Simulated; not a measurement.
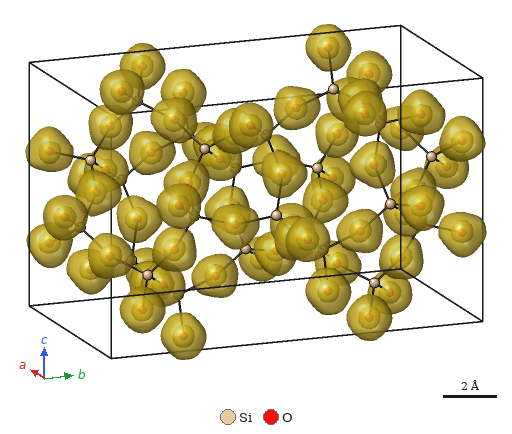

*SiO₂. Isosurface of the ELF at 0.75 (yellow), seen at an oblique angle. Only the valence region is drawn (cores and ρ < 0.01 e/Å³ removed). Sticks mark near contacts.*

Space group Cmme; a cell that goes back to a database of computed crystals (as listed there, or changed since), not necessarily the ambient phase; computed pressure about 4 GPa in this cell.

The calculation used DFT, PBE, plane-wave PAW, default files, scalar-relativistic.

### Where are the electrons localised?

The ELF exceeds this value in 44 regions on O in which the atom's valence shell and bonds are merged and four regions wrapped around O (the valence shell of each), counted in one cell of 72 atoms. Regions shared between cells count once.

Values along some short contacts:
Si–O (1.60 Å): the ELF peaks at about 0.85 between the atoms (a shared but strongly polarised pair).

### Metal or insulator at this level of theory?

It is gapped, with a Kohn–Sham gap of 5.6 eV on the k-point mesh (the band edges may lie off the mesh, which would make the gap smaller).

Time and hardware: the run behind this (36 atoms in its input) took 91 s (wall time) on one thread of Intel Xeon Platinum 8375C (Ice Lake). Command: `dft run input.yaml --threads 1 --pin off --max-ram 2560MiB --backend cpu --events-out ev --progress --plain --runs-dir out`. The host was shared, so the time is rough. The program was a development build.
